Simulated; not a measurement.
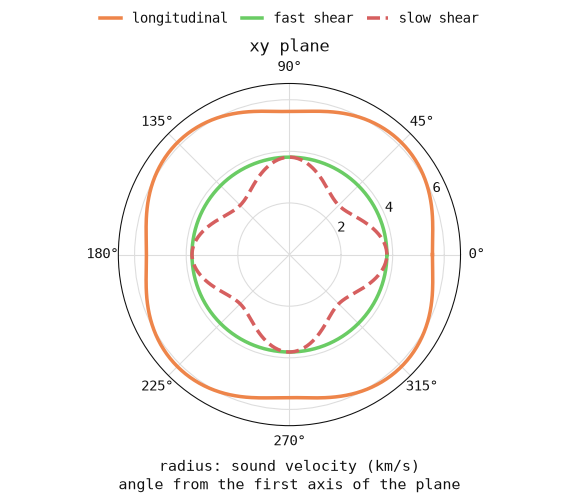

Plotted: sound velocities against the direction of travel in the xy plane, from the elastic constants and the density for AlAs, space group F-43m (No. 216).

Starting cell:
```yaml
crystal:
  lattice:
    - [0.00000, 2.83040, 2.83040]
    - [2.83040, 0.00000, 2.83040]
    - [2.83040, 2.83040, 0.00000]
  atoms:
    - { symbol: As, position: [0.75000, 0.75000, 0.75000] }
    - { symbol: Al, position: [0.00000, 0.00000, 0.00000] }
```

How it was computed, with an electronic-structure code: plane-wave DFT, no spin polarisation; elastic constants in Voigt order on the axes of the given cell. Level: PBE.

```
         setting                                 value
          k mesh                                 6×6×6
     occupations                                 fixed
      potentials                            built-in PAW
     wave cutoff                                420 eV
  density cutoff                               1680 eV
program settings  xc grid level 2, xc grid task forces
```

How fast does sound travel along the Cartesian axes?

Along x the longitudinal wave runs at 5.54 km/s and the transverse ones at 3.78 and 3.78 km/s, the same along y and z; along x + y they run at 6.14, 3.78 and 2.70 km/s (density 3.73 g/cm³).

Run time: the PBE elastic-constant run behind this (2 atoms in its input) took 54 s (wall time) on 2 threads of Intel Xeon at 2.5 GHz (Skylake/Cascade Lake), with a peak memory of 0.37 GiB. Command: `dft run input.yaml --threads 2 --pin off --max-ram 5632MiB --backend cpu --events-out ev --progress --plain --runs-dir out`. The host was shared with other jobs. The program was a development build.
